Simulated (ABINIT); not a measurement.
## Bethe–Salpeter calculation of BaLiF$_{3}$ (part 2 of 2)

BaLiF$_{3}$ (5 atoms in the cell); Kohn-Sham DFT of a periodic cell, LDA, PseudoDojo NC SR LDA v0.4.1 standard, BSE, no spin polarisation (ABINIT 10.8.3); cutoff 952.4 eV, 4×4×4 k-mesh, fixed occupations. The structure derives from a Materials Project entry.

Geometry of the input (Å; fractional positions):
```
3.9886  0.0000  0.0000
0.0000  3.9886  0.0000
0.0000  0.0000  3.9886
Ba 0.0000  0.0000  0.0000
F  0.5000  0.0000  0.5000
F  0.5000  0.5000  0.0000
F  0.0000  0.5000  0.5000
Li 0.5000  0.5000  0.5000
```

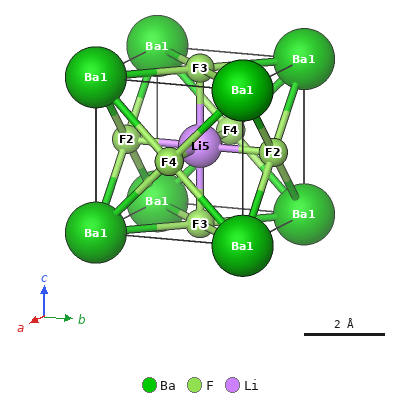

*The input geometry (ball-and-stick view of the cell of the calculation, seen slightly off an axis; atoms are numbered from 1 in the order of the input). An atom can appear more than once, as a periodic image.*

## What the program printed, continued
```
 cartesian coordinates (angstrom) at end:
    1      0.00000000000000     0.00000000000000     0.00000000000000
    2      1.99429081864422     0.00000000000000     1.99429081864422
    3      1.99429081864422     1.99429081864422     0.00000000000000
    4      0.00000000000000     1.99429081864422     1.99429081864422
    5      1.99429081864422     1.99429081864422     1.99429081864422

 cartesian forces (hartree/bohr) at end:
    1     -0.00000000000000    -0.00000000000000    -0.00000000000000
    2     -0.00000000000000    -0.00000000000000    -0.00000000000000
    3     -0.00000000000000    -0.00000000000000    -0.00000000000000
    4     -0.00000000000000    -0.00000000000000    -0.00000000000000
    5     -0.00000000000000    -0.00000000000000    -0.00000000000000
 frms,max,avg= 0.0000000E+00 0.0000000E+00   0.000E+00  0.000E+00  0.000E+00 h/b

 cartesian forces (eV/Angstrom) at end:
    1     -0.00000000000000    -0.00000000000000    -0.00000000000000
    2     -0.00000000000000    -0.00000000000000    -0.00000000000000
    3     -0.00000000000000    -0.00000000000000    -0.00000000000000
    4     -0.00000000000000    -0.00000000000000    -0.00000000000000
    5     -0.00000000000000    -0.00000000000000    -0.00000000000000
 frms,max,avg= 0.0000000E+00 0.0000000E+00   0.000E+00  0.000E+00  0.000E+00 e/A
 length scales=  7.537326925300  7.537326925300  7.537326925300 bohr
              =  3.988581637288  3.988581637288  3.988581637288 angstroms
 Fermi (or HOMO) energy (hartree) =   0.06571   Average Vxc (hartree)=  -0.40083
 Eigenvalues (hartree) for nkpt=  10  k points:
 kpt#   1, nband= 17, wtk=  0.01563, kpt=  0.0000  0.0000  0.0000 (reduced coord)
  -1.38805   -0.79605   -0.63911   -0.62423   -0.62423   -0.24284   -0.24284   -0.24284
  -0.00418   -0.00418   -0.00418    0.03491    0.03491    0.03491    0.06571    0.06571
   0.06571
 prteigrs : prtvol=0 or 1, do not print more k-points.

--- !EnergyTerms
iteration_state     : {dtset: 1, }
comment             : Components of total free energy in Hartree
kinetic             :  6.01586226113417E+01
hartree             :  2.52553229971334E+01
xc                  : -2.46023043928323E+01
Ewald energy        : -7.97678121707574E+01
psp_core            :  3.44627101884260E+00
local_psp           : -8.47789099819252E+01
non_local_psp       : -9.12697983881111E+00
total_energy        : -1.09415789757008E+02
total_energy_eV     : -2.97735531648700E+03
band_energy         : -9.14853792709524E+00
...

 Cartesian components of stress tensor (hartree/bohr^3)
  sigma(1 1)=  2.59798541E-04  sigma(3 2)=  0.00000000E+00
  sigma(2 2)=  2.59798541E-04  sigma(3 1)=  0.00000000E+00
  sigma(3 3)=  2.59798541E-04  sigma(2 1)=  0.00000000E+00

-Cartesian components of stress tensor (GPa)         [Pressure= -7.6435E+00 GPa]
- sigma(1 1)=  7.64353695E+00  sigma(3 2)=  0.00000000E+00
- sigma(2 2)=  7.64353695E+00  sigma(3 1)=  0.00000000E+00
- sigma(3 3)=  7.64353695E+00  sigma(2 1)=  0.00000000E+00

================================================================================
== DATASET  2 ==================================================================

--- !DatasetInfo
iteration_state: {dtset: 2, }
dimensions: {natom: 5, nkpt: 64, mband: 26, nsppol: 1, nspinor: 1, nspden: 1, mpw: 4252, }
cutoff_energies: {ecut:  35.0, pawecutdg:  -1.0, }
electrons: {nelect:   3.40000000E+01, charge:   0.00000000E+00, occopt:   1.00000000E+00, tsmear:   1.00000000E-02, }
meta: {optdriver: 0, ionmov: 0, optcell: 0, iscf: -2, paral_kgb: 0, }
...

 mkfilename : getden/=0, take file _DEN from output of DATASET   1.

 Exchange-correlation functional for the present dataset will be:
  LDA: Perdew-Wang 92 LSD fit to Ceperley-Alder data - ixc=7
  J.P.Perdew and Y.Wang, PRB 45, 13244 (1992)

 Real(R)+Recip(G) space primitive vectors, cartesian coordinates (Bohr,Bohr^-1):
 R(1)=  7.5373269  0.0000000  0.0000000  G(1)=  0.1326730  0.0000000  0.0000000
 R(2)=  0.0000000  7.5373269  0.0000000  G(2)=  0.0000000  0.1326730  0.0000000
 R(3)=  0.0000000  0.0000000  7.5373269  G(3)=  0.0000000  0.0000000  0.1326730
 Unit cell volume ucvol=  4.2820532E+02 bohr^3
 Angles (23,13,12)=  9.00000000E+01  9.00000000E+01  9.00000000E+01 degrees

 getcut: wavevector=  0.0000  0.0000  0.0000  ngfft=  45  45  45
         ecut(hartree)=     35.000   => boxcut(ratio)=   2.19198
--------------------------------------------------------------------------------

================================================================================
 Non-SCF case, kpt    1 (  0.02750  0.05250  0.07750), residuals and eigenvalues=
  3.90E-13  7.49E-13  2.15E-13  4.20E-13  2.02E-13  1.66E-13  1.37E-13  5.12E-13
  6.99E-13  3.87E-13  1.77E-13  6.36E-13  5.45E-13  8.60E-13  7.69E-13  5.75E-13
  3.96E-13  6.31E-13  1.44E-13  2.14E-13  1.12E-13  9.14E-13  2.87E-13  1.64E-04
  6.95E-05  2.56E-04
 -1.3880E+00 -7.9557E-01 -6.3940E-01 -6.2477E-01 -6.2439E-01 -2.4311E-01
 -2.4246E-01 -2.4151E-01 -6.5062E-03 -4.0425E-03 -2.3654E-03  3.2309E-02
  3.3445E-02  3.5254E-02  6.1297E-02  6.4844E-02  6.5483E-02  3.1164E-01
  3.1279E-01  3.6341E-01  4.3013E-01  4.3105E-01  4.3169E-01  6.5912E-01
  6.6565E-01  6.6972E-01
 prteigrs : prtvol=0 or 1, do not print more k-points.

--- !ResultsGS
iteration_state: {dtset: 2, }
comment   : Summary of ground state results
lattice_vectors:
- [  7.5373269,   0.0000000,   0.0000000, ]
- [  0.0000000,   7.5373269,   0.0000000, ]
- [  0.0000000,   0.0000000,   7.5373269, ]
lattice_lengths: [   7.53733,    7.53733,    7.53733, ]
lattice_angles: [ 90.000,  90.000,  90.000, ] # degrees, (23, 13, 12)
lattice_volume:   4.2820532E+02
convergence: {deltae:  0.000E+00, res2:  0.000E+00, residm:  9.991E-13, diffor:  0.000E+00, }
etotal    :  -1.09415790E+02
entropy   :   0.00000000E+00
fermie    :   6.57117537E-02
cartesian_stress_tensor: null
pressure_GPa: null
xred      :
- [  0.0000E+00,   0.0000E+00,   0.0000E+00, Ba]
- [  5.0000E-01,   0.0000E+00,   5.0000E-01,  F]
- [  5.0000E-01,   5.0000E-01,   0.0000E+00,  F]
- [  0.0000E+00,   5.0000E-01,   5.0000E-01,  F]
- [  5.0000E-01,   5.0000E-01,   5.0000E-01, Li]
cartesian_forces: null
force_length_stats: {min: null, max: null, mean: null, }
...

 Integrated electronic density in atomic spheres:
 ------------------------------------------------
 Atom  Sphere_radius  Integrated_density
    1        2.00000          5.23953051
    2        2.00000          7.03320315
    3        2.00000          7.03320315
    4        2.00000          7.03320315
    5        2.00000          2.36940256
================================================================================

 ----iterations are completed or convergence reached----

 Mean square residual over all n,k,spin=   45.531E-14; max=  99.906E-14
 reduced coordinates (array xred) for    5 atoms
       0.000000000000      0.000000000000      0.000000000000
       0.500000000000      0.000000000000      0.500000000000
       0.500000000000      0.500000000000      0.000000000000
       0.000000000000      0.500000000000      0.500000000000
       0.500000000000      0.500000000000      0.500000000000

 cartesian coordinates (angstrom) at end:
    1      0.00000000000000     0.00000000000000     0.00000000000000
    2      1.99429081864422     0.00000000000000     1.99429081864422
    3      1.99429081864422     1.99429081864422     0.00000000000000
    4      0.00000000000000     1.99429081864422     1.99429081864422
    5      1.99429081864422     1.99429081864422     1.99429081864422
 length scales=  7.537326925300  7.537326925300  7.537326925300 bohr
              =  3.988581637288  3.988581637288  3.988581637288 angstroms
 Eigenvalues (hartree) for nkpt=  64  k points:
 kpt#   1, nband= 26, wtk=  0.01563, kpt=  0.0275  0.0525  0.0775 (reduced coord)
  -1.38805   -0.79557   -0.63940   -0.62477   -0.62439   -0.24311   -0.24246   -0.24151
  -0.00651   -0.00404   -0.00237    0.03231    0.03344    0.03525    0.06130    0.06484
   0.06548    0.31164    0.31279    0.36341    0.43013    0.43105    0.43169    0.65912
   0.66565    0.66972
 prteigrs : prtvol=0 or 1, do not print more k-points.

================================================================================
== DATASET  3 ==================================================================

--- !DatasetInfo
iteration_state: {dtset: 3, }
dimensions: {natom: 5, nkpt: 64, mband: 20, nsppol: 1, nspinor: 1, nspden: 1, mpw: 2576, }
cutoff_energies: {ecut:  25.0, pawecutdg:  -1.0, }
electrons: {nelect:   3.40000000E+01, charge:   0.00000000E+00, occopt:   1.00000000E+00, tsmear:   1.00000000E-02, }
meta: {optdriver: 99, bs_calctype: 1, bs_algorithm: 1, }
...

 mkfilename : getwfk/=0, take file _WFK from output of DATASET   2.

 mkfilename : getden/=0, take file _DEN from output of DATASET   1.

 Exchange-correlation functional for the present dataset will be:
  LDA: Perdew-Wang 92 LSD fit to Ceperley-Alder data - ixc=7
  J.P.Perdew and Y.Wang, PRB 45, 13244 (1992)

 Exciton: Calculation of dielectric properties by solving the Bethe-Salpeter equation
 in frequency domain and reciprocal space on a transitions basis set.
 Based on a program developed by L. Reining, V. Olevano, F. Sottile,
 S. Albrecht, and G. Onida. Incorporated in ABINIT by M. Giantomassi.

 Real(R)+Recip(G) space primitive vectors, cartesian coordinates (Bohr,Bohr^-1):
 R(1)=  7.5373269  0.0000000  0.0000000  G(1)=  0.1326730  0.0000000  0.0000000
 R(2)=  0.0000000  7.5373269  0.0000000  G(2)=  0.0000000  0.1326730  0.0000000
 R(3)=  0.0000000  0.0000000  7.5373269  G(3)=  0.0000000  0.0000000  0.1326730
 Unit cell volume ucvol=  4.2820532E+02 bohr^3
 Angles (23,13,12)=  9.00000000E+01  9.00000000E+01  9.00000000E+01 degrees

--- Pseudopotential description ------------------------------------------------
- pspini: atom type   1  psp file is ./Ba.upf
  56.00000  10.00000  180309                  znucl, zion, pspdat
12 -1012 2 -1 1912                            pspcod,pspxc,lmax,lloc,mmax
     nproj     2     2     2

- pspini: atom type   2  psp file is ./F.upf
   9.00000   7.00000  201202                  znucl, zion, pspdat
12 -1012 2 -1 824                             pspcod,pspxc,lmax,lloc,mmax
     nproj     2     2     1

- pspini: atom type   3  psp file is ./Li.upf
   3.00000   3.00000  180309                  znucl, zion, pspdat
12 -1012 1 -1 1944                            pspcod,pspxc,lmax,lloc,mmax
     nproj     2     2     0

--------------------------------------------------------------------------------

 ==== K-mesh for the wavefunctions ====
 Number of points in the irreducible wedge :    64
 Reduced coordinates and weights :

     1)     2.75000000E-02  5.25000000E-02  7.75000000E-02       0.01563
     2)     2.77500000E-01  5.25000000E-02  7.75000000E-02       0.01563
     3)    -4.72500000E-01  5.25000000E-02  7.75000000E-02       0.01563
     4)    -2.22500000E-01  5.25000000E-02  7.75000000E-02       0.01563
   [... 60 further points ...]

 Together with 48 symmetry operations and time-reversal symmetry
 yields    64 points in the full Brillouin Zone.

 ==== Q-mesh for the screening function ====
 Number of points in the irreducible wedge :    10
 Reduced coordinates and weights :

     1)     0.00000000E+00  0.00000000E+00  0.00000000E+00       0.01563
     2)     2.50000000E-01  0.00000000E+00  0.00000000E+00       0.09375
     3)     5.00000000E-01  0.00000000E+00  0.00000000E+00       0.04688
     4)     2.50000000E-01  2.50000000E-01  0.00000000E+00       0.18750
     5)     5.00000000E-01  2.50000000E-01  0.00000000E+00       0.18750
     6)     5.00000000E-01  5.00000000E-01  0.00000000E+00       0.04688
     7)     2.50000000E-01  2.50000000E-01  2.50000000E-01       0.12500
     8)     5.00000000E-01  2.50000000E-01  2.50000000E-01       0.18750
     9)     5.00000000E-01  5.00000000E-01  2.50000000E-01       0.09375
    10)     5.00000000E-01  5.00000000E-01  5.00000000E-01       0.01563

 Together with 48 symmetry operations and time-reversal symmetry
 yields    64 points in the full Brillouin Zone.

 vcoul_init : cutoff-mode = AUXILIARY_FUNCTION
 q-points for optical limit:   1
     1)      0.000010    0.000020    0.000030
 setmesh: FFT mesh size selected  =    24x   24x   24
          total number of points  =        13824

 ==== Fundamental parameters for the solution of the Bethe-Salpeter equation: ====
 Algorithm: Direct diagonalization.
 Dimension of the v, W matrices,  npweps  = 93
 Cutoff for the wavefunctions,    npwwfn  = 2517
 Number of k-points in the IBZ,   nkibz   = 64
 Highest empty band included,     nband   = 20
 === Spin UP ===
 Number of resonant transitions          576
 Lowest occupied state                   15
 Highest occupied state                  17
 Lowest unoccupied state                 18
 Highest unoccupied state                20
 Minimum frequency [eV]           Emin    =   0.00
 Maximum frequency [eV]           Emax    =  17.00
 Frequency step [eV]              dE      =   0.05
 Lorentzian broadening [eV]       eta     =   0.30
 RPA L0 with KS energies and KS wavefunctions
 Scissors operator energy [eV] =          1.20
 Local fields effects (v term) included
 Excitonic effects (W term) included
 Full W_GG' included
 W is approximated with the model dielectric function
 Resonant-only calculation (Hermitian case)

 Calculating epsilon_Macro(q-->0,w), along the following directions:
 q = (  1.199603  0.000000  0.000000) [r.l.u.]
 q = (  0.000000  1.199603  0.000000) [r.l.u.]
 q = (  0.000000  0.000000  1.199603) [r.l.u.]
 q = (  1.199603  0.000000  0.000000) [r.l.u.]
 q = (  0.000000  1.199603  0.000000) [r.l.u.]
 q = (  0.000000  0.000000  1.199603) [r.l.u.]
 Number of electrons calculated from density =   33.9946; Expected =   34.0000
 average of density, n =  0.079388
 r_s =    1.4434
 omega_plasma =   27.1790 [eV]

 Direct diagonalization of the resonant excitonic Hamiltonian, Matrix size= 576
 Excitonic eigenvalues in eV up to n=   32
   6.85189   6.86177   6.88476   6.88974   6.92110   6.95952   7.28879   7.29987
   7.40102   7.42100   7.42470   7.46677   7.49415   7.53788   7.58203   7.62478
   7.65135   7.67037   7.71502   7.76781   7.80528   7.81419   7.84817   7.86276
   7.87672   7.89758   7.91446   7.96448   7.96828   8.00414   8.01512   8.03190

 First excitonic eigenvalue=    6.85 [eV]
 Last  excitonic eigenvalue=   11.65 [eV]

 GW  direct gap       7.90  0.00 [eV]
 EXC direct gap       6.85  0.00 [eV]
 EXC binding energy   1.05  0.00 [eV]

 Excitonic eigenvalues up to the GW energy gap [eV]
  1 (  6.85  0.00)
  2 (  6.86  0.00)
  3 (  6.88  0.00)
  4 (  6.89  0.00)
  5 (  6.92  0.00)
  6 (  6.96  0.00)
  7 (  7.29  0.00)
  8 (  7.30  0.00)
  9 (  7.40  0.00)
 10 (  7.42  0.00)
 11 (  7.42  0.00)
 12 (  7.47  0.00)
 13 (  7.49  0.00)
 14 (  7.54  0.00)
 15 (  7.58  0.00)
 16 (  7.62  0.00)
 17 (  7.65  0.00)
 18 (  7.67  0.00)
 19 (  7.72  0.00)
 20 (  7.77  0.00)
 21 (  7.81  0.00)
 22 (  7.81  0.00)
 23 (  7.85  0.00)
 24 (  7.86  0.00)
 25 (  7.88  0.00)
 26 (  7.90  0.00)

 Macroscopic dielectric function:
 omega [eV] <KS_RPA_nlf>  <GW_RPA_nlf>  <BSE>
   0.0000   1.3045   0.0000   1.2696   0.0000   1.3230   0.0000
   0.0500   1.3046   0.0001   1.2697   0.0001   1.3230   0.0001
   0.1000   1.3046   0.0002   1.2697   0.0001   1.3230   0.0003
   0.1500   1.3046   0.0003   1.2697   0.0002   1.3231   0.0004
   0.2000   1.3047   0.0004   1.2697   0.0003   1.3231   0.0005
   0.2500   1.3048   0.0005   1.2698   0.0004   1.3232   0.0006
   0.3000   1.3049   0.0006   1.2699   0.0004   1.3233   0.0008
   0.3500   1.3050   0.0008   1.2700   0.0005   1.3235   0.0009
   0.4000   1.3051   0.0009   1.2700   0.0006   1.3236   0.0010
   0.4500   1.3053   0.0010   1.2701   0.0007   1.3238   0.0012

 Writing KS-RPA macroscopic dielectric function without local fields to file: runo_DS3_RPA_NLF_MDF
 Writing GW-RPA macroscopic dielectric function without local fields to file: runo_DS3_GW_NLF_MDF
 Writing EXC Macroscopic dielectric function to file: runo_DS3_EXC_MDF

== END DATASET(S) ==============================================================
================================================================================

 -outvars: echo values of variables after computation  --------
            acell      7.5373269253E+00  7.5373269253E+00  7.5373269253E+00 Bohr
           etotal1    -1.0941578976E+02
           etotal3     0.0000000000E+00
            fcart1    -0.0000000000E+00 -0.0000000000E+00 -0.0000000000E+00
                      -0.0000000000E+00 -0.0000000000E+00 -0.0000000000E+00
                      -0.0000000000E+00 -0.0000000000E+00 -0.0000000000E+00
                      -0.0000000000E+00 -0.0000000000E+00 -0.0000000000E+00
                      -0.0000000000E+00 -0.0000000000E+00 -0.0000000000E+00
            fcart3     0.0000000000E+00  0.0000000000E+00  0.0000000000E+00
                       0.0000000000E+00  0.0000000000E+00  0.0000000000E+00
                       0.0000000000E+00  0.0000000000E+00  0.0000000000E+00
                       0.0000000000E+00  0.0000000000E+00  0.0000000000E+00
                       0.0000000000E+00  0.0000000000E+00  0.0000000000E+00
           strten1     2.5979854052E-04  2.5979854052E-04  2.5979854052E-04
                       0.0000000000E+00  0.0000000000E+00  0.0000000000E+00
           strten3     0.0000000000E+00  0.0000000000E+00  0.0000000000E+00
                       0.0000000000E+00  0.0000000000E+00  0.0000000000E+00
           xangst      0.0000000000E+00  0.0000000000E+00  0.0000000000E+00
                       1.9942908186E+00  0.0000000000E+00  1.9942908186E+00
                       1.9942908186E+00  1.9942908186E+00  0.0000000000E+00
                       0.0000000000E+00  1.9942908186E+00  1.9942908186E+00
                       1.9942908186E+00  1.9942908186E+00  1.9942908186E+00
             xred      0.0000000000E+00  0.0000000000E+00  0.0000000000E+00
                       5.0000000000E-01  0.0000000000E+00  5.0000000000E-01
                       5.0000000000E-01  5.0000000000E-01  0.0000000000E+00
                       0.0000000000E+00  5.0000000000E-01  5.0000000000E-01
                       5.0000000000E-01  5.0000000000E-01  5.0000000000E-01
 Calculation completed.
```

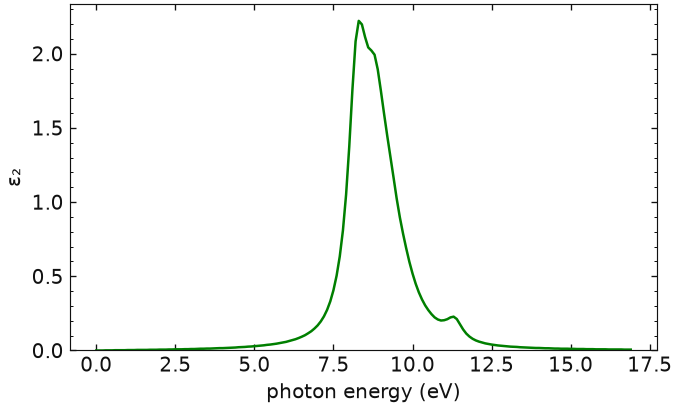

*Imaginary part of the dielectric function (first component that the program prints).*

The highest peak, 2.2, lies at 8.30 eV.

## Results in brief

```csv
quantity,value
outcome,converged
space group (tolerance 0.01 Å),Pm-3m (221)
electrons treated,34
free energy,−2977.3553 eV
Fermi energy,1.788 eV
pressure,−7.64 GPa
largest force (length of the vector),under 0.001 eV/Å
wall time,3.8 min
peak memory,0.89 GiB
```

## Remarks

Further notes kept with the run: Wrong value for nkref: nkref= 64 nkbz= 3072 nkbzmx =6144; Hacking the rottb tables!. Points of doubt noted for this run: cutoff too low for stress; dojo041 ba apart from other sets; k mesh coarse for spectra. The cell is under a tension of 7.6 GPa at this level, so it is not at its volume of zero pressure.

Hardware: one thread of Arm Neoverse V1. The host was shared with other jobs.
